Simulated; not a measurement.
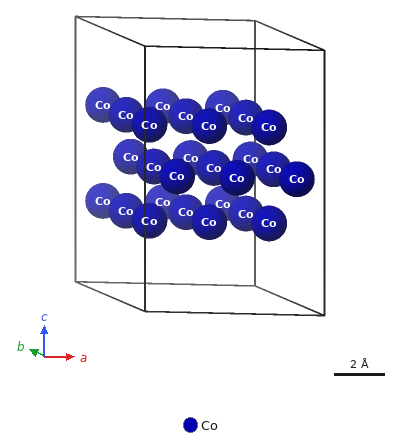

**Figure 1.** The input geometry (spheres-only view of the 3 × 3 repeat of the cell, with the vacuum cut short, seen slightly off an axis). An atom can appear more than once, as a periodic image.

**Geometry relaxation, with input and output: Co (part 1 of 3)**

Co (slab, 3 atoms in the cell), computed with DFT PBEsol, scalar-relativistic, plane waves, PAW, spin-polarised.

The structure derives from an entry of the Crystallography Open Database. The input holds or restrains some coordinates. It belongs to a series of runs on one base structure; here: clean slab, lower half held. Figures and captions count atoms from 1; the log counts them from 0 in places.

Input file:
```yaml
crystal:
  lattice:
    - [2.4564223054, 0.0, 0.0]
    - [-1.2282111527, 2.1273241189, 0.0]
    - [0.0, 0.0, 20.9694136133]
  atoms:
    - { symbol: Co, position: [0.3333333333, 0.6666666667, 0.4053522982], spin: 1.8 }
    - { symbol: Co, position: [0.6666666667, 0.3333333333, 0.5], spin: 1.8 }
    - { symbol: Co, position: [0.3333333333, 0.6666666667, 0.5946477018], spin: 1.8 }
basis:
  ecutwfc: 420
kpoints:
  mp_grid: { grid: [12, 12, 1] }
hamiltonian:
  xc: pbesol
scf:
  occupations: { method: gaussian, width: 0.1 }
output:
  forces: true
  eigenvalues: true
  populations: true
  write_density: true
  write_potential: true
  elf: true
  volumetric_format: npy
magnetization:
  spin_polarized: true
relax:
  adjacent_minimum: "off"
  f_tol: 0.03
  max_steps: 70
  constraints: [{ sites: [0] }]
efield:
  axis: 3
  dipole_correction: true
  ramp_width: 0.04
```

Launch command:
```bash
dft run input.yaml --threads 1 --pin off --max-ram 2560MiB --backend cpu --events-out ev --progress --plain --runs-dir out
```

What the program printed:
```
Engine: dft, aarch64-unknown-linux-gnu
Pseudopotentials: kind: paw
Pseudopotential: Co, paw, valence charge 17, recommended cutoff 420 eV (normal), Co.paw
Functional definition: PBEsol
  exchange = pbesol_x
  correlation = pbesol_c
Crystal: 3 atoms, lattice volume = 109.578 Å³
Basis set: ecut = 420 eV, 2057 PW (Γ), exchange–correlation on 36×36×288 points (8 copies of the dense FFT grid, shifted against one another)
Bands: 34, of which v1, the nominal top of the filled ones, is band 26 counted from 1 (25 counted from 0)
Symmetry: 6 space group operations
k-points: 19 of 144 (time reversal used)
Non-local potential: Co, projectors of the file, l = 0: 3, l = 1: 2, l = 2: 3, l = 3: 1
PAW form: soft (Blöchl's): semilocal exchange-correlation on the pseudo side does not see the compensation charge
PAW frozen core: Co, regenerated for the run's functional, and the local potential with it (the file was generated under x = pbe(κ = 0.804, μ = 0.2195149727645171), c = pbe(β = 0.06672455060314922))
PAW one-centre angular grid: Co, 590 points (default); XC on 64 Gauss nodes
Initial density: superposition of atomic densities (neutral atoms: chi_scale 0, normalization atom)
Starting moments: Σ|m| = 5.4 μB on 3 of 3 sites
Initial wavefunctions: pseudopotential atomic-orbital guess
Functional: x = pbesol(κ = 0.804, μ = 0.12345679012345678), c = pbesol(β = 0.046)
SCF iter   1: F=—  HF=-15276.295077 eV  |F-HF|=—  |Δ(HF+E_count)|=         —  Δρ=5.04e-2 (↑1.49e-2 ↓5.04e-2)  dr2=4.77e0  dr2_m=4.08e-1  M=5.250 μB ∫|m|=5.422 μB  β_m=1.00  ethr=3.10e-3  p=0.000 e·Å  D=5.47e-14 V/Å  ΔV_dip=-0.00 eV  dr2_dipole=2.02e-7  V_vac-E_F(+/−)=7.55/7.55 eV  ⟨swp⟩=11.3  Hψ=7402  notcnv=0
Mixer restart at iter 1: flushing history
efield: sawtooth ramp at fractional position 0.9800 (placed from the atoms, in the widest stretch of the axis that holds none; the zero of the levels goes with the place), width 0.0400; the density the first Hamiltonian is built on has a dipole p = 0.000 e·Å; the dipole correction subtracts the counter field D = 5.47e-14 V/Å, which shifts the + side's vacuum level by -0.00 eV against the − side's; the planar-averaged density in the ramp window peaks in size at 1.2e-6 e/Å³
preconditioner: auto → LDOS  [metal: Δε(μ)=0.060 eV  Ē_g=7.307 eV  σ=0.100 eV  W_gap=0.32  n_scr=16 (ndim 8)  ℏωp=18.4 eV  f_vac=0.632  D(μ)=3.31/eV (n_scr^D=14)]
spin=Collinear: LDOS preconditioning applied to the charge; magnetization (m = ρ↑ − ρ↓) channel mixes plain (no charge-response kernel on spin).
SCF iter   2: F=—  HF=-15275.319411 eV  |F-HF|=—  |Δ(HF+E_count)|=   9.76e-1  Δρ=1.01e-2 (↑1.01e-2 ↓8.02e-3)  dr2=3.58e-1  dr2_m=4.44e-2  M=5.235 μB ∫|m|=5.597 μB  β_m=0.34  ethr=3.10e-3  p=0.000 e·Å  D=4.95e-5 V/Å  ΔV_dip=-0.00 eV  dr2_dipole=9.06e-8  V_vac-E_F(+/−)=6.54/6.54 eV  ⟨swp⟩=2.9  Hψ=2555  notcnv=0  defer=83
density mixer auto → msr1: a metal under ldos (density of states about μ 2.95 of a free-electron gas's, 16 screened modes)
SCF iter   3: F=—  HF=-15276.329718 eV  |F-HF|=—  |Δ(HF+E_count)|=    1.01e0  Δρ=4.71e-3 (↑4.71e-3 ↓4.37e-3)  dr2=7.57e-2  dr2_m=9.71e-3  M=5.244 μB ∫|m|=5.628 μB  β_m=0.47  ethr=7.01e-4  p=0.000 e·Å  D=2.51e-5 V/Å  ΔV_dip=-0.00 eV  dr2_dipole=2.77e-8  V_vac-E_F(+/−)=5.99/5.99 eV  ⟨swp⟩=2.8  Hψ=2230  notcnv=0  defer=84
SCF iter   4: F=—  HF=-15277.141022 eV  |F-HF|=—  |Δ(HF+E_count)|=         —  Δρ=3.09e-3 (↑2.87e-3 ↓3.09e-3)  dr2=2.21e-2  dr2_m=2.71e-3  M=5.228 μB ∫|m|=5.648 μB  β_m=0.47  ethr=1.48e-4  p=0.000 e·Å  D=3.60e-6 V/Å  ΔV_dip=-0.00 eV  dr2_dipole=5.51e-9  V_vac-E_F(+/−)=5.47/5.47 eV  ⟨swp⟩=3.2  Hψ=2773  notcnv=0  defer=85
SCF iter   5: F=—  HF=-15277.257623 eV  |F-HF|=—  |Δ(HF+E_count)|=   1.17e-1  Δρ=3.02e-3 (↑1.35e-3 ↓3.02e-3)  dr2=1.29e-2  dr2_m=1.95e-3  M=5.186 μB ∫|m|=5.609 μB  β_m=0.74  ethr=4.34e-5  p=0.000 e·Å  D=4.96e-6 V/Å  ΔV_dip=-0.00 eV  dr2_dipole=2.13e-9  V_vac-E_F(+/−)=5.34/5.34 eV  ⟨swp⟩=2.2  Hψ=2218  notcnv=0  defer=85
SCF iter   6: F=—  HF=-15277.293497 eV  |F-HF|=—  |Δ(HF+E_count)|=   3.59e-2  Δρ=1.15e-3 (↑5.78e-4 ↓1.15e-3)  dr2=1.77e-3  dr2_m=3.87e-4  M=5.147 μB ∫|m|=5.572 μB  β_m=0.87  ethr=2.52e-5  p=-0.000 e·Å  D=-8.54e-6 V/Å  ΔV_dip=0.00 eV  dr2_dipole=1.00e-8  V_vac-E_F(+/−)=5.20/5.20 eV  ⟨swp⟩=2.1  Hψ=2193  notcnv=0  defer=87
SCF iter   7: F=—  HF=-15277.295038 eV  |F-HF|=—  |Δ(HF+E_count)|=   1.54e-3  Δρ=5.80e-4 (↑3.53e-4 ↓5.80e-4)  dr2=9.31e-4  dr2_m=5.56e-5  M=5.132 μB ∫|m|=5.558 μB  β_m=0.89  ethr=3.47e-6  p=0.000 e·Å  D=2.07e-5 V/Å  ΔV_dip=-0.00 eV  dr2_dipole=1.07e-7  V_vac-E_F(+/−)=5.17/5.17 eV  ⟨swp⟩=2.2  Hψ=2272  notcnv=0  defer=88
SCF iter   8: F=—  HF=-15277.295292 eV  |F-HF|=—  |Δ(HF+E_count)|=   2.53e-4  Δρ=3.54e-4 (↑3.04e-4 ↓3.54e-4)  dr2=2.49e-4  dr2_m=3.88e-6  M=5.126 μB ∫|m|=5.555 μB  β_m=0.70  ethr=1.83e-6  p=-0.000 e·Å  D=-2.77e-5 V/Å  ΔV_dip=0.00 eV  dr2_dipole=2.27e-7  V_vac-E_F(+/−)=5.14/5.14 eV  ⟨swp⟩=2.9  Hψ=2636  notcnv=0  defer=88
SCF iter   9: F=—  HF=-15277.295243 eV  |F-HF|=—  |Δ(HF+E_count)|=   4.89e-5  Δρ=5.18e-5 (↑5.18e-5 ↓3.58e-5)  dr2=1.29e-6  dr2_m=1.49e-6  M=5.125 μB ∫|m|=5.554 μB  β_m=0.72  ethr=4.89e-7  p=0.000 e·Å  D=5.35e-6 V/Å  ΔV_dip=-0.00 eV  dr2_dipole=3.87e-8  V_vac-E_F(+/−)=5.14/5.14 eV  ⟨swp⟩=2.1  Hψ=1785  notcnv=0  defer=88
SCF iter  10: F=-15277.295244 eV  HF=-15277.295245 eV  |F-HF|=8.32e-7  |Δ(HF+E_count)|=   2.20e-6  Δρ=1.42e-5 (↑1.12e-5 ↓1.42e-5)  dr2=9.58e-7  dr2_m=4.31e-8  M=5.125 μB ∫|m|=5.554 μB  ethr=2.54e-9  p=-0.000 e·Å  D=-1.01e-5 V/Å  ΔV_dip=0.00 eV  dr2_dipole=1.12e-7  V_vac-E_F(+/−)=5.13/5.13 eV  ⟨swp⟩=17.9  Hψ=12772  notcnv=0
SCF 1 converged in 10 iterations: F = -15277.295244 eV  dr2 = 9.58e-7
  greatest PAW one-centre occupation: 1.002 electrons in one spin orbital (limit 2), on the Co atom at site 0 (counted from 0), in its partial waves of l = 1
relax step   1: F+E_penalty+E_count = -15277.29524402 eV  Δ(F+E_penalty+E_count) = +0.000e0 eV  max|allowed force component| = 2.000e-1 eV/Å  Δτ_max = 0.0000 Å  (10 SCF iters, dr2 threshold 2.25e-5 eV, accepted)
Initial density: handed on by an earlier stage of this run
Starting moments: Σ|m| = 5.4 μB on 3 of 3 sites; this step starts from the density that it was given
Initial wavefunctions: those handed on with the density
iter 1 solved again at ethr=1.55e-5 eV; its pass at ethr=3.10e-3 eV (dr2=7.93e-3 eV) is discarded
SCF iter   1: F=—  HF=-15277.298972 eV  |F-HF|=—  |Δ(HF+E_count)|=         —  Δρ=1.93e-3 (↑1.41e-3 ↓1.93e-3)  dr2=6.30e-3  dr2_m=2.41e-3  M=5.121 μB ∫|m|=5.547 μB  β_m=1.00  ethr=1.55e-5  p=-0.000 e·Å  D=-1.00e-5 V/Å  ΔV_dip=0.00 eV  dr2_dipole=1.31e-3  V_vac-E_F(+/−)=5.12/5.12 eV  ⟨swp⟩=2.4  Hψ=4320  notcnv=0  defer=91
efield: sawtooth ramp at fractional position 0.9800 (handed on by an earlier solve), width 0.0400; the density the first Hamiltonian is built on has a dipole p = -0.000 e·Å; the dipole correction subtracts the counter field D = -1.00e-5 V/Å, which shifts the + side's vacuum level by +0.00 eV against the − side's; the planar-averaged density in the ramp window peaks in size at 1.4e-6 e/Å³
preconditioner: auto → LDOS  [metal: Δε(μ)=0.023 eV  Ē_g=6.973 eV  σ=0.100 eV  W_gap=0.13  n_scr=10 (ndim 8)  ℏωp=18.4 eV  f_vac=0.646  D(μ)=3.26/eV (n_scr^D=14)]
spin=Collinear: LDOS preconditioning applied to the charge; magnetization (m = ρ↑ − ρ↓) channel mixes plain (no charge-response kernel on spin).
SCF iter   2: F=—  HF=-15277.298914 eV  |F-HF|=—  |Δ(HF+E_count)|=   5.81e-5  Δρ=4.35e-4 (↑4.35e-4 ↓3.32e-4)  dr2=5.72e-4  dr2_m=2.38e-5  M=5.120 μB ∫|m|=5.545 μB  β_m=0.31  ethr=1.23e-5  p=0.001 e·Å  D=1.25e-3 V/Å  ΔV_dip=-0.03 eV  dr2_dipole=7.80e-5  V_vac-E_F(+/−)=5.10/5.12 eV  ⟨swp⟩=1.5  Hψ=1370  notcnv=0  defer=91
density mixer auto → msr1: a metal under ldos (density of states about μ 2.79 of a free-electron gas's, 16 screened modes)
SCF iter   3: F=—  HF=-15277.298978 eV  |F-HF|=—  |Δ(HF+E_count)|=   6.33e-5  Δρ=3.78e-4 (↑3.78e-4 ↓2.03e-4)  dr2=1.17e-4  dr2_m=4.59e-5  M=5.118 μB ∫|m|=5.544 μB  β_m=0.53  ethr=1.12e-6  p=0.001 e·Å  D=1.24e-3 V/Å  ΔV_dip=-0.03 eV  dr2_dipole=4.73e-6  V_vac-E_F(+/−)=5.10/5.12 eV  ⟨swp⟩=2.0  Hψ=1728  notcnv=0  defer=91
SCF iter   4: F=—  HF=-15277.299134 eV  |F-HF|=—  |Δ(HF+E_count)|=   1.57e-4  Δρ=2.26e-4 (↑2.26e-4 ↓1.13e-4)  dr2=4.46e-5  dr2_m=2.05e-5  M=5.114 μB ∫|m|=5.540 μB  β_m=0.51  ethr=2.29e-7  p=0.000 e·Å  D=6.37e-4 V/Å  ΔV_dip=-0.01 eV  dr2_dipole=6.02e-6  V_vac-E_F(+/−)=5.11/5.13 eV  ⟨swp⟩=2.2  Hψ=2249  notcnv=0  defer=91
SCF iter   5: F=—  HF=-15277.299145 eV  |F-HF|=—  |Δ(HF+E_count)|=   1.14e-5  Δρ=1.26e-4 (↑9.28e-5 ↓1.26e-4)  dr2=6.56e-6  dr2_m=1.06e-5  M=5.114 μB ∫|m|=5.539 μB  β_m=0.76  ethr=8.75e-8  p=0.000 e·Å  D=3.95e-4 V/Å  ΔV_dip=-0.01 eV  dr2_dipole=1.42e-6  V_vac-E_F(+/−)=5.12/5.13 eV  ⟨swp⟩=2.4  Hψ=1901  notcnv=0  defer=91
SCF iter   6: F=—  HF=-15277.299176 eV  |F-HF|=—  |Δ(HF+E_count)|=   3.01e-5  Δρ=1.29e-4 (↑1.29e-4 ↓4.34e-5)  dr2=1.10e-5  dr2_m=6.32e-6  M=5.112 μB ∫|m|=5.537 μB  β_m=0.87  ethr=1.29e-8  p=0.000 e·Å  D=2.10e-4 V/Å  ΔV_dip=-0.00 eV  dr2_dipole=2.27e-6  V_vac-E_F(+/−)=5.12/5.13 eV  ⟨swp⟩=2.8  Hψ=2627  notcnv=0  defer=91
SCF iter   7: F=—  HF=-15277.299180 eV  |F-HF|=—  |Δ(HF+E_count)|=   4.73e-6  Δρ=6.89e-5 (↑6.89e-5 ↓3.69e-5)  dr2=1.72e-5  dr2_m=3.56e-7  M=5.110 μB ∫|m|=5.535 μB  β_m=0.75  ethr=1.29e-8  p=-0.000 e·Å  D=-1.96e-4 V/Å  ΔV_dip=0.00 eV  dr2_dipole=5.37e-6  V_vac-E_F(+/−)=5.13/5.13 eV  ⟨swp⟩=2.4  Hψ=2338  notcnv=0  defer=91
SCF iter   8: F=—  HF=-15277.299179 eV  |F-HF|=—  |Δ(HF+E_count)|=   1.56e-6  Δρ=4.18e-5 (↑4.18e-5 ↓1.66e-5)  dr2=1.99e-6  dr2_m=2.08e-7  M=5.110 μB ∫|m|=5.535 μB  β_m=0.59  ethr=1.29e-8  p=-0.000 e·Å  D=-7.83e-6 V/Å  ΔV_dip=0.00 eV  dr2_dipole=9.83e-8  V_vac-E_F(+/−)=5.13/5.13 eV  ⟨swp⟩=2.8  Hψ=2532  notcnv=0  defer=91
SCF iter   9: F=—  HF=-15277.299178 eV  |F-HF|=—  |Δ(HF+E_count)|=   2.74e-7  Δρ=1.25e-5 (↑1.25e-5 ↓3.18e-6)  dr2=1.21e-7  dr2_m=3.44e-8  M=5.110 μB ∫|m|=5.535 μB  β_m=0.56  ethr=3.91e-9  p=-0.000 e·Å  D=-1.22e-5 V/Å  ΔV_dip=0.00 eV  dr2_dipole=2.92e-9  V_vac-E_F(+/−)=5.13/5.13 eV  ⟨swp⟩=2.2  Hψ=1924  notcnv=0  defer=91
iter 10 did not close the SCF: its close was put off until two iterations running show no level that it waits for move by more than its bar (scf_convergence_deferred on its scf_iter line)
SCF iter  10: F=-15277.299177 eV  HF=-15277.299179 eV  |F-HF|=1.80e-6  |Δ(HF+E_count)|=   1.94e-7  Δρ=3.60e-5 (↑3.68e-6 ↓3.60e-5)  dr2=2.04e-6  dr2_m=2.81e-7  M=5.110 μB ∫|m|=5.535 μB  β_m=0.63  ethr=2.37e-10  p=-0.000 e·Å  D=-1.02e-5 V/Å  ΔV_dip=0.00 eV  dr2_dipole=1.22e-10  V_vac-E_F(+/−)=5.13/5.13 eV  ⟨swp⟩=16.0  Hψ=11206  notcnv=0
iter 11 did not close the SCF: its close was put off until two iterations running show no level that it waits for move by more than its bar (scf_convergence_deferred on its scf_iter line)
SCF iter  11: F=-15277.299178 eV  HF=-15277.299179 eV  |F-HF|=9.50e-7  |Δ(HF+E_count)|=   1.34e-8  Δρ=2.57e-5 (↑2.82e-6 ↓2.57e-5)  dr2=1.06e-6  dr2_m=1.46e-7  M=5.110 μB ∫|m|=5.535 μB  β_m=0.81  ethr=2.37e-10  p=-0.000 e·Å  D=-8.99e-6 V/Å  ΔV_dip=0.00 eV  dr2_dipole=1.24e-8  V_vac-E_F(+/−)=5.13/5.13 eV  ⟨swp⟩=10.6  Hψ=8784  notcnv=0
SCF iter  12: F=-15277.299178 eV  HF=-15277.299179 eV  |F-HF|=1.74e-7  |Δ(HF+E_count)|=   2.87e-8  Δρ=7.51e-6 (↑3.93e-6 ↓7.51e-6)  dr2=1.82e-7  dr2_m=4.14e-9  M=5.110 μB ∫|m|=5.535 μB  ethr=2.37e-10  p=-0.000 e·Å  D=-2.54e-6 V/Å  ΔV_dip=0.00 eV  dr2_dipole=1.54e-8  V_vac-E_F(+/−)=5.13/5.13 eV  ⟨swp⟩=10.7  Hψ=9094  notcnv=0
SCF 2 converged in 12 iterations: F = -15277.299178 eV  dr2 = 1.82e-7
  greatest PAW one-centre occupation: 1.002 electrons in one spin orbital (limit 2), on the Co atom at site 2 (counted from 0), in its partial waves of l = 1
relax step   2: F+E_penalty+E_count = -15277.29917843 eV  Δ(F+E_penalty+E_count) = -3.934e-3 eV  max|allowed force component| = 1.206e-1 eV/Å  Δτ_max = 0.0245 Å  (12 SCF iters, dr2 threshold 2.50e-6 eV, accepted)
```

Time and hardware: a run of the PBEsol relaxation behind this (3 atoms in its input) took 34 s on one thread of Intel Xeon 6975P-C (Granite Rapids), with a peak memory of 0.47 GiB. The host was shared, so the time is rough. The program was a development build.
